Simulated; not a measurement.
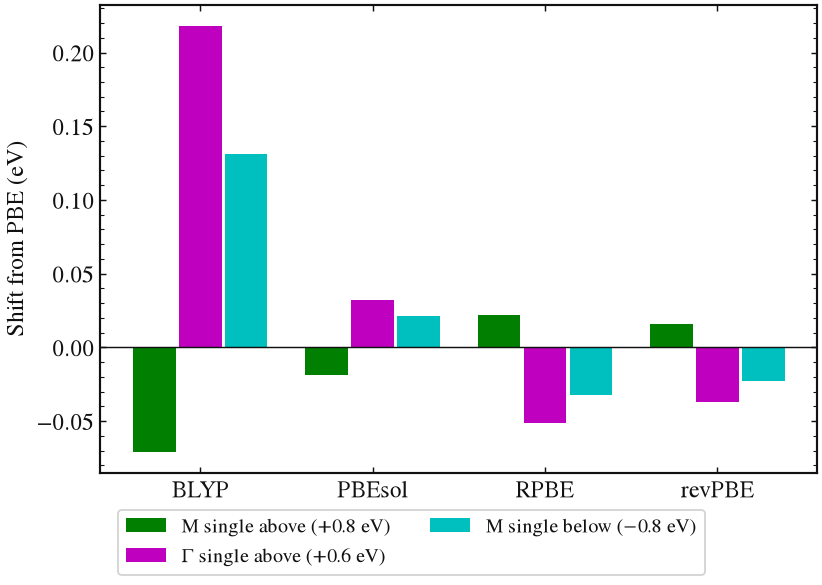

Levels near the Fermi level of hcp Hf, space group P6_3/mmc (No. 194), 2 atoms in the cell (a = 3.197 Å, c = 5.058 Å (hexagonal axes)), a metal, by five methods on one cell, as shifts from PBE. Each level is counted from the Fermi level of its run and named by k point, degeneracy (spin aside) and side; the legend gives its PBE energy.

Which method departs most from PBE, and how?

Answer. BLYP: it moves M single above by −0.07 eV, Γ single above by +0.22 eV and M single below by +0.13 eV. At these levels the other methods stay within 0.05 eV of PBE.

| method | M single above (eV) | Γ single above (eV) | M single below (eV) |
| --- | --- | --- | --- |
| BLYP | 0.72 | 0.86 | −0.67 |
| PBE | 0.79 | 0.64 | −0.80 |
| PBEsol | 0.78 | 0.68 | −0.78 |
| RPBE | 0.82 | 0.59 | −0.83 |
| revPBE | 0.81 | 0.61 | −0.82 |

Settings. BLYP: all-electron LAPW, 10×10×5 k mesh, Fermi-Dirac smearing of 0.05 eV. PBE: all-electron LAPW, 10×10×5 k mesh, Fermi-Dirac smearing of 0.05 eV. PBEsol: all-electron LAPW, 10×10×5 k mesh, Fermi-Dirac smearing of 0.05 eV. RPBE: all-electron LAPW, 10×10×5 k mesh, Fermi-Dirac smearing of 0.05 eV. revPBE: all-electron LAPW, 10×10×5 k mesh, Fermi-Dirac smearing of 0.05 eV. No run carries moments or holds spin-orbit coupling.

Spin-orbit coupling is left out, which matters for Hf. The Fermi levels are those of this mesh and smearing.

Wall time of the runs with 2 atoms in the input: RPBE band structure, 16 s; BLYP band structure, 26 s; PBE band structure, 29 s; PBEsol band structure, 29 s; revPBE band structure, 41 s. They ran on one thread of various Arm Neoverse and Intel Xeon processors. Each time covers all that its run computed. The hosts were shared, and the program was a development build.
